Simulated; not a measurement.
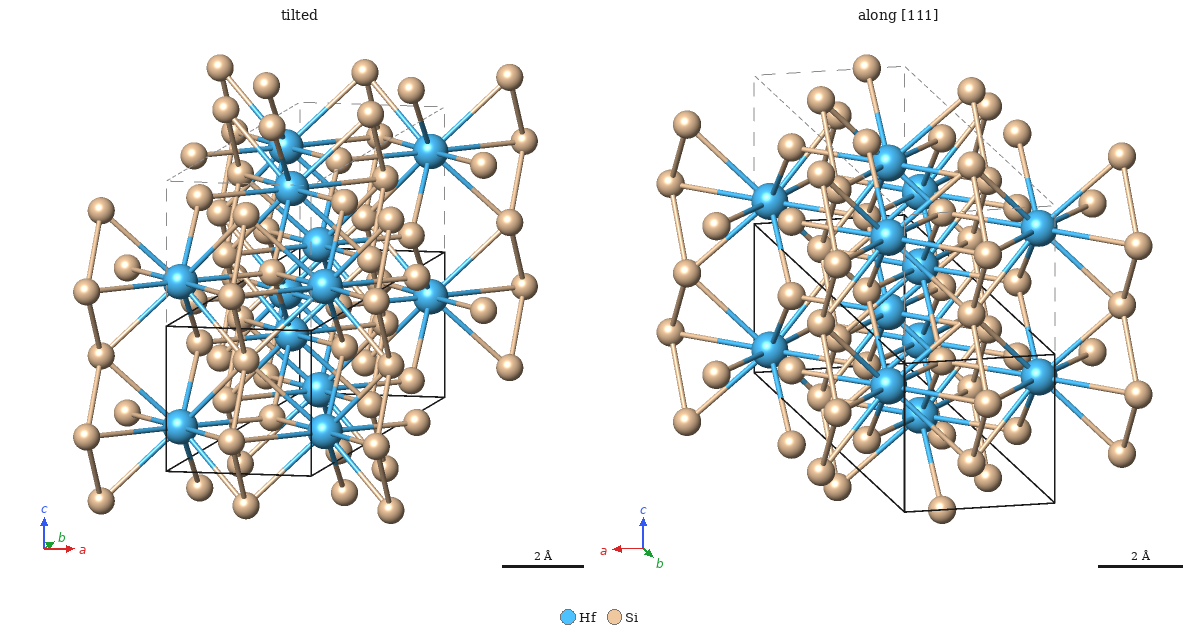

The image is a ball-and-stick drawing of a crystal, viewed slightly off an axis and along [111]. The conventional unit cell (solid box) is repeated to 1×1×2 cells. A few atoms beyond the faces are included. Cell: a = 3.706 Å, b = 14.539 Å, c = 3.651 Å, α = 90.00°, β = 90.00°, γ = 90.00°.

The structure is one of HfSi2. The symmetry is that of Cmcm (No. 63), on a base-centred orthorhombic lattice. In the cell are 4 Hf, 8 Si, which makes 4 formula units.

The initial geometry was a structure as deposited in the Crystallography Open Database. The geometry comes from a coarse first relaxation with the program, DFT PBE, scalar-relativistic, plane waves, PAW.

A run of the PBE cell relaxation behind this (6 atoms in its input) needed 51 s (wall time) on one thread of Intel Xeon Platinum 8488C (Sapphire Rapids). The host was shared, and the program was a development build.
